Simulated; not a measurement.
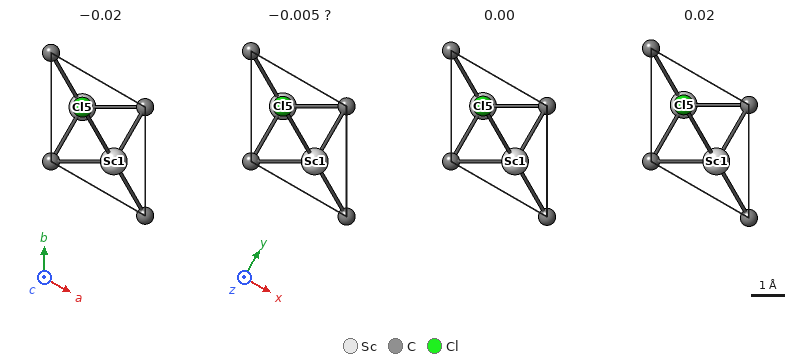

Energy scan for solid Sc2CCl2 (P-3m1), in which the cell is strained equally along x and y, with the atoms kept at their fractional coordinates. x, y and z are the Cartesian axes of the input. Style: ball-and-stick. Shown: the cell of the calculation, repeated 1 × 1 × 1 with one cell outlined, along the c axis.

Method: DFT PBE+D3(BJ), scalar-relativistic, plane waves, PAW. Settings: plane-wave cutoff 420 eV; k-point mesh 9 × 9 × 4; occupations gaussian; smearing width 0.05 eV; no spin polarisation. Energies (free energies at the smearing named) are counted from the cell as listed in its source, which wasn't relaxed.

```json
{"strain": "−0.0200", "ΔE (meV/atom)": "0.5"}
{"strain": "−0.0150", "ΔE (meV/atom)": "−1.7"}
{"strain": "−0.0100", "ΔE (meV/atom)": "−2.5"}
{"strain": "−0.0050", "ΔE (meV/atom)": "?"}
{"strain": "0.0000", "ΔE (meV/atom)": "0.0"}
{"strain": "0.0050", "ΔE (meV/atom)": "3.2"}
{"strain": "0.0100", "ΔE (meV/atom)": "7.6"}
{"strain": "0.0150", "ΔE (meV/atom)": "13.1"}
{"strain": "0.0175", "ΔE (meV/atom)": "16.3"}
{"strain": "0.0200", "ΔE (meV/atom)": "19.8"}
```

**One row is withheld. What is its energy?**

A straight line between the two neighbours gives −1.2 meV/atom. A cubic through the four nearest rows (−0.0150, −0.0100, 0.0000, 0.0050) gives, with Lagrange weights, (−0.1667)(−1.7) + (0.6667)(−2.5) + (0.6667)(0.0) + (−0.1667)(3.2) = −1.9 meV/atom. The calculation gives −1.9 meV/atom, so the cubic is right to the digits shown and the straight line 0.7 meV/atom too high, as the curve bends upwards here.

The whole profile:

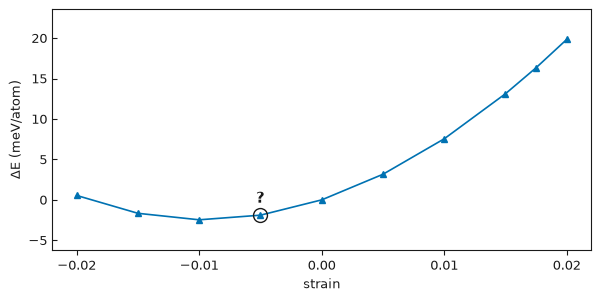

Run times: 10 of the runs behind this (PBE+D3(BJ) single point; inputs of 5 atoms) took 4.4 to 5.4 s of wall time each (median 5 s), on one thread (processor not recorded). Launch command: `dft run input.yaml --threads 1 --pin off --max-ram 1228MiB --backend cpu --events-out ev --progress --plain --runs-dir out`. The program was a development build.
